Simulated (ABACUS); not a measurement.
**Run report: RbCl, band-structure run**

- system: RbCl (2 atoms in the cell)
- method: Kohn-Sham DFT of a periodic cell, LDA, PseudoDojo NC SR 0.4.1 LDA standard, no spin polarisation (ABACUS 3.10.1)

The structure derives from an entry of the Crystallography Open Database. It belongs to a series of runs on one base structure; here: bands on the converged density.

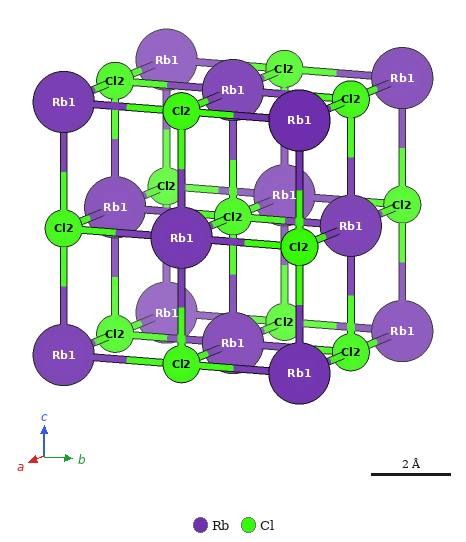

Figure 1. The structure (ball-and-stick view of the cell 4 times as large as that of the calculation, set on its symmetry axes, seen slightly off an axis; atoms are numbered from 1 in the order of the input). Near neighbours in the crystal (not all of them lie inside the picture): Rb has 6 Cl at 3.27 Å; Cl has 6 Rb at 3.27 Å.

Input
```
INPUT_PARAMETERS
suffix              RbCl
calculation         nscf
basis_type          pw
pseudo_dir          ./
symmetry            -1
dft_functional      pz
ecutwfc             57.0
pseudo_rcut         10
nspin               1
nbands              18
ks_solver           dav
smearing_method     fd
smearing_sigma      0.00367493
scf_thr             1e-08
scf_nmax            100
mixing_type         broyden
mixing_beta         0.7
init_chg            file
pw_diag_thr         1e-07
out_band            1
kpar                4
```

File STRU
```
ATOMIC_SPECIES
Rb 85.4678 Rb.upf
Cl 35.4500 Cl.upf

LATTICE_CONSTANT
1.8897261246

LATTICE_VECTORS
-3.2740000000 0.0000000000 3.2740000000
0.0000000000 3.2740000000 3.2740000000
-3.2740000000 3.2740000000 0.0000000000

ATOMIC_POSITIONS
Direct

Rb
0.0
1
0.0000000000 0.0000000000 0.0000000000 1 1 1

Cl
0.0
1
0.5000000000 0.5000000000 0.5000000000 1 1 1
```

File KPT
```
K_POINTS
12
Line
0.00000000 0.00000000 0.00000000 10 // G
0.50000000 0.00000000 0.50000000 10 // X
0.50000000 0.25000000 0.75000000 10 // W
0.37500000 0.37500000 0.75000000 10 // K
0.00000000 0.00000000 0.00000000 10 // G
0.50000000 0.50000000 0.50000000 10 // L
0.62500000 0.25000000 0.62500000 10 // U
0.50000000 0.25000000 0.75000000 10 // W
0.50000000 0.50000000 0.50000000 10 // L
0.37500000 0.37500000 0.75000000 1 // K
0.62500000 0.25000000 0.62500000 10 // U
0.50000000 0.00000000 0.50000000 1 // X
```

Machine: 4 threads of Intel Xeon (Granite Rapids), 16 GiB of memory available, shared host.

Launch command:
```bash
OMP_NUM_THREADS=1 mpirun -np 4 abacus > log
```

The program's output
```
ABACUS v3.10.1

               Atomic-orbital Based Ab-initio Computation at UStc

 ------------------------------------------------------------------------------------

 READING GENERAL INFORMATION
                           global_out_dir = OUT.RbCl/
                           global_in_card = INPUT
                               pseudo_dir = ./
                              orbital_dir =
                                    DSIZE = 4
                                    GSIZE = 1

 READING UNITCELL INFORMATION
                                    ntype = 2
                  lattice constant (Bohr) = 1.88973
              lattice constant (Angstrom) = 1

 READING ATOM TYPE 1
                               atom label = Rb
                      L=0, number of zeta = 1
                      L=1, number of zeta = 1
                      L=2, number of zeta = 1
             number of atom for this type = 1

 READING ATOM TYPE 2
                               atom label = Cl
                      L=0, number of zeta = 1
                      L=1, number of zeta = 1
                      L=2, number of zeta = 1
             number of atom for this type = 1

                        TOTAL ATOM NUMBER = 2
DIRECT COORDINATES
    atom                   x                   y                   z     mag                  vx                  vy                  vz
taud_Rb1            0.0000000000        0.0000000000        0.0000000000  0.0000        0.0000000000        0.0000000000        0.0000000000
taud_Cl1            0.5000000000        0.5000000000        0.5000000000  0.0000        0.0000000000        0.0000000000        0.0000000000

                          Volume (Bohr^3) = 473.656
                             Volume (A^3) = 70.1884

 Lattice vectors: (Cartesian coordinate: in unit of a_0)
               -3.274                  +0              +3.274
                   +0              +3.274              +3.274
               -3.274              +3.274                  +0
 Reciprocal vectors: (Cartesian coordinate: in unit of 2 pi/a_0)
            -0.152718           -0.152718           +0.152718
            +0.152718           +0.152718           +0.152718
            -0.152718           +0.152718           -0.152718
 The esolver type has been set to : ksdft_pw

                PAO radial cut off (Bohr) = 10

 Read in pseudopotential file is Rb.upf
                     pseudopotential type = NC
          exchange-correlation functional = SLAPWNOGXNOGC
                 nonlocal core correction = 1
                        valence electrons = 9
                                     lmax = 2
                           number of zeta = 3
                     number of projectors = 6
                           L of projector = 0
                           L of projector = 0
                           L of projector = 1
                           L of projector = 1
                           L of projector = 2
                           L of projector = 2
 XC functional updated to : pz
          exchange-correlation functional = PZ
                PAO radial cut off (Bohr) = 10

 Read in pseudopotential file is Cl.upf
                     pseudopotential type = NC
          exchange-correlation functional = SLAPWNOGXNOGC
                 nonlocal core correction = 1
                        valence electrons = 7
                                     lmax = 2
                           number of zeta = 2
                     number of projectors = 6
                           L of projector = 0
                           L of projector = 0
                           L of projector = 1
                           L of projector = 1
                           L of projector = 2
                           L of projector = 2
 XC functional updated to : pz
          exchange-correlation functional = PZ
     initial pseudo atomic orbital number = 9

 SETUP THE ELECTRONS NUMBER
            electron number of element Rb = 9
      total electron number of element Rb = 9
            electron number of element Cl = 7
      total electron number of element Cl = 7
            AUTOSET number of electrons:  = 16
                           occupied bands = 8
                                   NBANDS = 18
                                   NLOCAL = 18

%%%%%%%%%%%%%%%%%%%%%%%%%%%%%%%%%%%%%%%%%%%%%%%%%%%%%%%%%%%%%%%%%%%%%%%%%%%%%%%%%%%%%%%%%%%%%%%%%%%%%%%%%%
 Warning: the number of valence electrons in pseudopotential > 1 for Rb: [Kr] 5s1
 Pseudopotentials with additional electrons can yield (more) accurate outcomes, but may be less efficient.
 If you're confident that your chosen pseudopotential is appropriate, you can safely ignore this warning.
%%%%%%%%%%%%%%%%%%%%%%%%%%%%%%%%%%%%%%%%%%%%%%%%%%%%%%%%%%%%%%%%%%%%%%%%%%%%%%%%%%%%%%%%%%%%%%%%%%%%%%%%%%

 SETUP THE PLANE WAVE BASIS
 energy cutoff for charge/potential (unit:Ry) = 228
            fft grid for charge/potential = [ 45, 45, 45 ]
                        fft grid division = [ 1, 1, 1 ]
        big fft grid for charge/potential = [ 45, 45, 45 ]
                                     nbxx = 91125
                                     nrxx = 91125

 SETUP PLANE WAVES FOR CHARGE/POTENTIAL
                    number of plane waves = 27581
                         number of sticks = 1201

 PARALLEL PW FOR CHARGE/POTENTIAL
     PROC   COLUMNS(POT)             PW
        1           1201          27581
 --------------- sum -------------------
        1           1201          27581
                            number of |g| = 298
                                  max |g| = 20.6174
                                  min |g| = 0

----------- Double Check Mixing Parameters Begin ------------
mixing_type: broyden
mixing_beta: 0.7
mixing_gg0: 1
mixing_gg0_min: 0.1
mixing_ndim: 8
----------- Double Check Mixing Parameters End ------------

 SETUP K-POINTS
                                    nspin = 1
                                   nkstot = 102
K-POINTS DIRECT COORDINATES
 KPOINTS    DIRECT_X    DIRECT_Y    DIRECT_Z  WEIGHT
       1  0.00000000  0.00000000  0.00000000  1.0000
       2  0.05000000  0.00000000  0.05000000  1.0000
       3  0.10000000  0.00000000  0.10000000  1.0000
       4  0.15000000  0.00000000  0.15000000  1.0000
       5  0.20000000  0.00000000  0.20000000  1.0000
       6  0.25000000  0.00000000  0.25000000  1.0000
       7  0.30000000  0.00000000  0.30000000  1.0000
       8  0.35000000  0.00000000  0.35000000  1.0000
       9  0.40000000  0.00000000  0.40000000  1.0000
      10  0.45000000  0.00000000  0.45000000  1.0000
      11  0.50000000  0.00000000  0.50000000  1.0000
      12  0.50000000  0.02500000  0.52500000  1.0000
      13  0.50000000  0.05000000  0.55000000  1.0000
      14  0.50000000  0.07500000  0.57500000  1.0000
      15  0.50000000  0.10000000  0.60000000  1.0000
      16  0.50000000  0.12500000  0.62500000  1.0000
      17  0.50000000  0.15000000  0.65000000  1.0000
      18  0.50000000  0.17500000  0.67500000  1.0000
      19  0.50000000  0.20000000  0.70000000  1.0000
      20  0.50000000  0.22500000  0.72500000  1.0000
      21  0.50000000  0.25000000  0.75000000  1.0000
      22  0.48750000  0.26250000  0.75000000  1.0000
      23  0.47500000  0.27500000  0.75000000  1.0000
      24  0.46250000  0.28750000  0.75000000  1.0000
      25  0.45000000  0.30000000  0.75000000  1.0000
      26  0.43750000  0.31250000  0.75000000  1.0000
      27  0.42500000  0.32500000  0.75000000  1.0000
      28  0.41250000  0.33750000  0.75000000  1.0000
      29  0.40000000  0.35000000  0.75000000  1.0000
      30  0.38750000  0.36250000  0.75000000  1.0000
[... 72 further k points ...]

           k-point number in this process = 26
       minimum distributed K point number = 25

[... K-POINTS CARTESIAN COORDINATES: 26 rows ...]

[... K-POINTS DIRECT COORDINATES: 26 rows ...]

 SETUP PLANE WAVES FOR WAVE FUNCTIONS
     energy cutoff for wavefunc (unit:Ry) = 57
              fft grid for wave functions = [ 45, 45, 45 ]
                    number of plane waves = 4279
                         number of sticks = 349

 PARALLEL PW FOR WAVE FUNCTIONS
     PROC   COLUMNS(POT)             PW
        1            349           4279
 --------------- sum -------------------
        1            349           4279

 SETUP NONLOCAL PSEUDOPOTENTIALS IN PLANE WAVE BASIS
 Rb non-local projectors:
 projector 1 L=0
 projector 2 L=0
 projector 3 L=1
 projector 4 L=1
 projector 5 L=2
 projector 6 L=2
 Cl non-local projectors:
 projector 1 L=0
 projector 2 L=0
 projector 3 L=1
 projector 4 L=1
 projector 5 L=2
 projector 6 L=2
      TOTAL NUMBER OF NONLOCAL PROJECTORS = 36

 Init Non-Local PseudoPotential table :
 Init Non-Local-Pseudopotential done.

                                     npwx = 3479

 Make real space PAO into reciprocal space.
       max mesh points in Pseudopotential = 1001
     dq(describe PAO in reciprocal space) = 0.01
                                    max q = 910

 number of pseudo atomic orbitals for Rb is 3
WARNING: norm of atomic wavefunction # 3 of atomic type Rb is 0.989921, renormalized

 number of pseudo atomic orbitals for Cl is 2

 -------------------------------------------
 NONSELF-CONSISTENT
 -------------------------------------------
                                 init_chg = file
 try to read charge from file
 Read in the charge density: OUT.RbCl//RbCl-CHARGE-DENSITY.restart

 PW ALGORITHM --------------- ION=   1  ELEC=   1--------------------------------
 k(1/102) Iter steps (avg)=26 threshold=1e-07
 k(2/102) Iter steps (avg)=27 threshold=1e-07
 k(3/102) Iter steps (avg)=17 threshold=1e-07
 k(4/102) Iter steps (avg)=15 threshold=1e-07
 k(5/102) Iter steps (avg)=14 threshold=1e-07
 k(6/102) Iter steps (avg)=14 threshold=1e-07
 k(7/102) Iter steps (avg)=17 threshold=1e-07
 k(8/102) Iter steps (avg)=26 threshold=1e-07
 k(9/102) Iter steps (avg)=17 threshold=1e-07
 k(10/102) Iter steps (avg)=15 threshold=1e-07
 k(11/102) Iter steps (avg)=16 threshold=1e-07
 k(12/102) Iter steps (avg)=20 threshold=1e-07
 k(13/102) Iter steps (avg)=33 threshold=1e-07
 k(14/102) Iter steps (avg)=34 threshold=1e-07
 k(15/102) Iter steps (avg)=31 threshold=1e-07
 k(16/102) Iter steps (avg)=29 threshold=1e-07
 k(17/102) Iter steps (avg)=29 threshold=1e-07
 k(18/102) Iter steps (avg)=26 threshold=1e-07
 k(19/102) Iter steps (avg)=27 threshold=1e-07
 k(20/102) Iter steps (avg)=26 threshold=1e-07
 k(21/102) Iter steps (avg)=24 threshold=1e-07
 k(22/102) Iter steps (avg)=24 threshold=1e-07
 k(23/102) Iter steps (avg)=28 threshold=1e-07
 k(24/102) Iter steps (avg)=28 threshold=1e-07
 k(25/102) Iter steps (avg)=28 threshold=1e-07
 k(26/102) Iter steps (avg)=23 threshold=1e-07
[... levels at 26 k points of this process ...]

 Density error is 0.00000000000
                          Error Threshold = 1.00000000000e-07
----------------------------------------------------------
     Energy           Rydberg                 eV
----------------------------------------------------------
 E_KohnSham     -87.2888900706       -1187.6262770558
 E_KS(sigma->0) -87.2888900706       -1187.6262770558
 E_Harris       -87.2888900706       -1187.6262770558
 E_band         -7.8798828627        -107.2113065055
 E_one_elec     -20.5491653562       -279.5857379890
 E_Hartree      15.5434323243        211.4792460877
 E_xc           -23.0183469619       -313.1806772235
 E_Ewald        -59.2648100767       -806.3391079311
 E_entropy(-TS) -0.0000000000        -0.0000000000
 E_descf        0.0000000000         0.0000000000
 E_exx          0.0000000000         0.0000000000
 E_Fermi        0.1854235523         2.5228168542
----------------------------------------------------------

 charge density convergence is achieved
 final etot is -1187.6262771 eV
 EFERMI = 2.5228168542 eV

 STATE ENERGY(eV) AND OCCUPATIONS    NSPIN == 1
 1/26 kpoint (Cartesian) = 0.0000 0.0000 0.0000 (3479 pws)
       1       -22.9495      0.0196078
       2       -11.0653      0.0196078
       3       -6.99611      0.0196078
       4       -6.99611      0.0196078
       5       -6.99611      0.0196078
       6       0.872251      0.0196078
       7       0.872251      0.0196078
       8       0.872251      0.0196078
       9        5.46516    5.43981e-28
      10        8.58732    4.13852e-55
      11        8.58732    4.13852e-55
      12        8.58732    4.13852e-55
      13        9.62854    3.74050e-64
      14        9.62854    3.74050e-64
      15        12.4828    6.04244e-89
      16        17.7531        0.00000
      17        17.7531        0.00000
      18        17.7531        0.00000

 2/26 kpoint (Cartesian) = -0.015272 0.0000 0.0000 (3463 pws)
       1       -22.9489      0.0196078
       2       -11.0675      0.0196078
       3       -6.99890      0.0196078
       4       -6.99890      0.0196078
       5       -6.99082      0.0196078
       6       0.815801      0.0196078
       7       0.867549      0.0196078
       8       0.867549      0.0196078
       9        5.54974    1.00218e-28
      10        8.50262    2.25160e-54
      11        8.65492    1.07071e-55
      12        8.65492    1.07071e-55
      13        9.65052    2.40984e-64
      14        9.71068    7.23469e-65
      15        12.6321        0.00000
      16        17.3780        0.00000
      17        17.3780        0.00000
      18        17.7662        0.00000

 3/26 kpoint (Cartesian) = -0.030544 0.0000 0.0000 (3459 pws)
       1       -22.9472      0.0196078
       2       -11.0730      0.0196078
       3       -7.00702      0.0196078
       4       -7.00702      0.0196078
       5       -6.97899      0.0196078
       6       0.673089      0.0196078
       7       0.854601      0.0196078
       8       0.854601      0.0196078
       9        5.77926    1.01692e-30
      10        8.28326    1.81074e-52
      11        8.85497    1.95886e-57
      12        8.85497    1.95886e-57
      13        9.71554    6.56523e-65
      14        9.94634    6.49374e-67
      15        13.0449        0.00000
      16        16.7186        0.00000
      17        16.7186        0.00000
      18        17.3441        0.00000

 4/26 kpoint (Cartesian) = -0.045816 0.0000 0.0000 (3459 pws)
       1       -22.9445      0.0196078
       2       -11.0787      0.0196078
       3       -7.01969      0.0196078
       4       -7.01969      0.0196078
       5       -6.97111      0.0196078
       6       0.503260      0.0196078
       7       0.836421      0.0196078
       8       0.836421      0.0196078
       9        6.10282    1.57354e-33
      10        7.99632    5.62588e-50
      11        9.17961    2.96675e-60
      12        9.17961    2.96675e-60
      13        9.82067    8.01777e-66
      14        10.2979    5.74218e-70
      15        13.6519        0.00000
      16        16.0393        0.00000
      17        16.0393        0.00000
      18        16.1893        0.00000

 5/26 kpoint (Cartesian) = -0.061087 0.0000 0.0000 (3471 pws)
       1       -22.9412      0.0196078
       2       -11.0808      0.0196078
       3       -7.03570      0.0196078
       4       -7.03570      0.0196078
       5       -6.97972      0.0196078
       6       0.363035      0.0196078
       7       0.816751      0.0196078
       8       0.816751      0.0196078
       9        6.47688    8.86821e-37
      10        7.69557    2.30401e-47
      11        9.61651    4.75766e-64
      12        9.61651    4.75766e-64
      13        9.96064    4.87858e-67
      14        10.6891    2.29744e-73
      15        14.3950        0.00000
      16        15.0444        0.00000
      17        15.4026        0.00000
      18        15.4026        0.00000

 6/26 kpoint (Cartesian) = -0.076359 0.0000 0.0000 (3479 pws)
       1       -22.9376      0.0196078
       2       -11.0766      0.0196078
       3       -7.05350      0.0196078
       4       -7.05350      0.0196078
       5       -7.01352      0.0196078
       6       0.287746      0.0196078
       7       0.798900      0.0196078
       8       0.798900      0.0196078
       9        6.87745    2.94160e-40
      10        7.41354    6.48790e-45
      11        10.1271    1.74603e-68
      12        10.1491    1.12615e-68
      13        10.1491    1.12615e-68
      14        11.0018    4.41258e-76
      15        13.9711        0.00000
      16        14.8384        0.00000
      17        14.8384        0.00000
      18        15.2318        0.00000

[... levels at 20 further k points ...]

 --------------------------------------------
 !FINAL_ETOT_IS -1187.626277055843 eV
 --------------------------------------------

 Output bands in file: OUT.RbCl/BANDS_1.dat
```

Standard output
```
ABACUS v3.10.1

               Atomic-orbital Based Ab-initio Computation at UStc

 dft_functional readin is: pz
 dft_functional in pseudopot file is: SLAPWNOGXNOGC
 Please make sure this is what you need
 dft_functional readin is: pz
 dft_functional in pseudopot file is: SLAPWNOGXNOGC
 Please make sure this is what you need

%%%%%%%%%%%%%%%%%%%%%%%%%%%%%%%%%%%%%%%%%%%%%%%%%%%%%%%%%%%%%%%%%%%%%%%%%%%%%%%%%%%%%%%%%%%%%%%%%%%%%%%%%
 Warning: the number of valence electrons in pseudopotential > 1 for Rb: [Kr] 5s1
 Pseudopotentials with additional electrons can yield (more) accurate outcomes, but may be less efficient.
 If you're confident that your chosen pseudopotential is appropriate, you can safely ignore this warning.
%%%%%%%%%%%%%%%%%%%%%%%%%%%%%%%%%%%%%%%%%%%%%%%%%%%%%%%%%%%%%%%%%%%%%%%%%%%%%%%%%%%%%%%%%%%%%%%%%%%%%%%%%

 UNIFORM GRID DIM        : 45 * 45 * 45
 UNIFORM GRID DIM(BIG)   : 45 * 45 * 45
 ---------------------------------------------------------
 ---------------------------------------------------------
 SPIN    KPOINTS         PROCESSORS  THREADS
 1       102             4           4
 ---------------------------------------------------------
 Use plane wave basis
 ---------------------------------------------------------
 ELEMENT NATOM       XC
 Rb      1
 Cl      1
 ---------------------------------------------------------
 Initial plane wave basis and FFT box
 ---------------------------------------------------------
 -------------------------------------------
 NONSELF-CONSISTENT :
 -------------------------------------------
 START CHARGE      : file
 ITER       ETOT/eV          EDIFF/eV         DRHO     TIME/s
 DA1     -1.18762628e+03   0.00000000e+00   0.0000e+00   7.82
```

Results in brief

- outcome: converged
- space group (tolerance 0.01 Å): Fm-3m (225)
- electrons treated: 16
- Fermi energy of the self-consistent step: 2.515 eV
- gap on the band path: 4.59 eV
- wall time: 8.2 s (CPU time 33 s)
- peak memory: 0.4 GiB
